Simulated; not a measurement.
InGaN$_{2}$

```
In Ga N
1.0
     0.00000   -5.74997    0.00000
    -3.35939    0.00000    0.00000
     0.00000    0.00000   -5.50482
In Ga N
2 2 4
Direct
  0.99936 0.00000 0.00334
  0.49936 0.50000 0.00334
  0.83340 0.50000 0.50469
  0.33340 0.00000 0.50469
  0.83476 0.50000 0.85300
  0.33476 0.00000 0.85300
  0.99915 0.00000 0.39737
  0.49915 0.50000 0.39737
```

Space group Cm; a structure from a database of computed crystals, not necessarily the ambient phase; started from the database structure prototype, which need not be the ambient phase; changed on purpose from its base cell (uniaxial y strain -1.2%).

These are results of DFT, HSE06, plane waves, PAW, not measurements.

The density is the valence pseudo-density of a PAW calculation; it isn't the true density close to the nuclei.

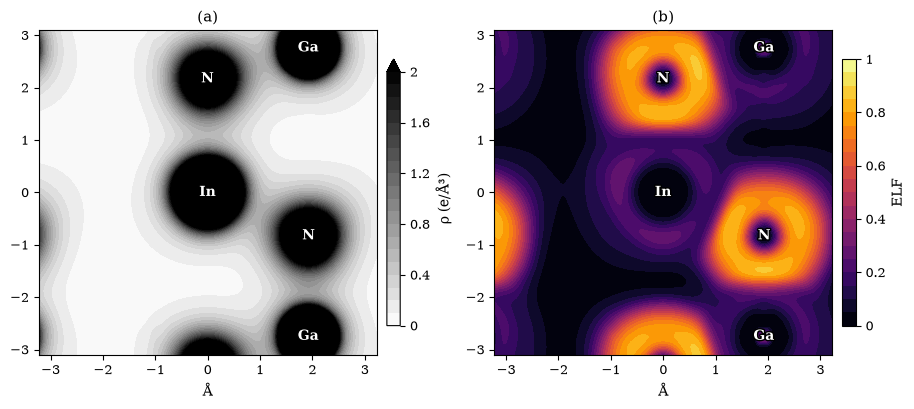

Figure 1. (a) valence pseudo-density; (b) ELF on the (010) plane of the conventional cell.

> What does the map show?

The plane passes through In, Ga and N nuclei.
Ga–N (1.92 Å): the density is about 0.82 e/Å³ at the midpoint; the ELF peaks at about 0.85 in the valence shell of N, 0.6 Å from its nucleus, and is about 0.50 at the midpoint.
In–N (2.10 Å): ρ at the midpoint is about 0.65 e/Å³; the ELF peaks at about 0.85 in the valence shell of N, 0.7 Å from its nucleus, and is about 0.25 at the midpoint; no localised pair shows between them.
Ga–N (2.01 Å): ρ at the midpoint is about 0.66 e/Å³; the ELF peaks at about 0.85 in the valence shell of N, 0.7 Å from its nucleus, and is about 0.45 at the midpoint.
In–N (2.17 Å): ρ is about 0.57 e/Å³ halfway; the ELF peaks at about 0.85 in the valence shell of N, 0.7 Å from its nucleus, and is about 0.25 at the midpoint: no shared electron pair shows on this line.
Between the atoms the lowest density in this plane is 0.02 e/Å³.

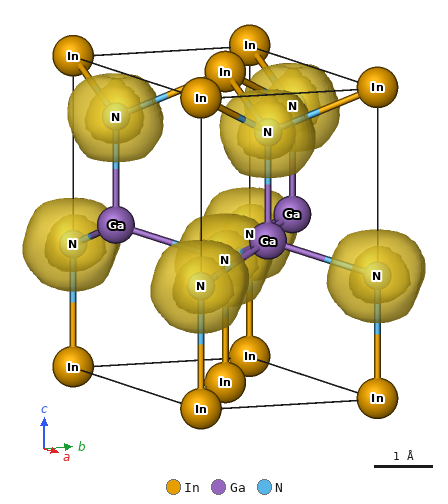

Figure 2. Isosurface of the electron localisation function at 0.75 (yellow), seen slightly off an axis. Only the valence region is drawn (cores and ρ < 0.01 e/Å³ removed). Sticks mark near contacts.

> Where are the electrons localised?

At this value the surface marks out four regions wrapped around N (the valence shell of each), counted in one cell of 8 atoms. Regions shared between cells count once.

> Does the calculation make it a metal, or give it a gap?

It is gapped, with a Kohn–Sham gap of 1.4 eV on the k-point mesh (the band edges may lie off the mesh, which would make the gap smaller).

Timing: the HSE06 single point behind this (4 atoms in its input) took 7 min (wall time) on 4 threads of Intel Xeon at 2.5 GHz (Skylake/Cascade Lake), with a peak memory of 2.3 GiB. Launch command: `dft run input.yaml --threads 4 --pin off --max-ram 4608MiB --backend cpu --events-out ev --progress --plain --runs-dir out`. The host was shared with other jobs. The program was a development build.
